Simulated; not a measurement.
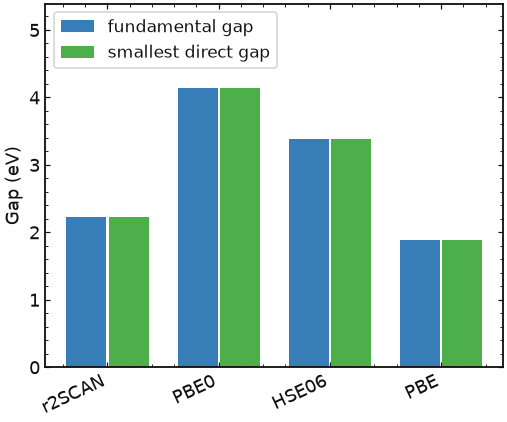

Gaps of TiO$_{2}$, space group Imma, 12 atoms in the cell, at several levels of theory on one cell (plane waves and PAW; edges over the mesh and the special points).

How does the gap depend on the level, and does its kind change?

Answer. In rising order: PBE 1.89 eV, r2SCAN 2.22 eV, HSE06 3.38 eV and PBE0 4.14 eV. It is direct at every level.

Run times: 4 timed runs behind this (inputs of 12 atoms) needed 5.1 to 71 s of wall time each, on one NVIDIA H100 GPU, with 2 threads of AMD EPYC 7R13 (Zen 3). The hosts were shared, so the times are rough. The program was a development build.
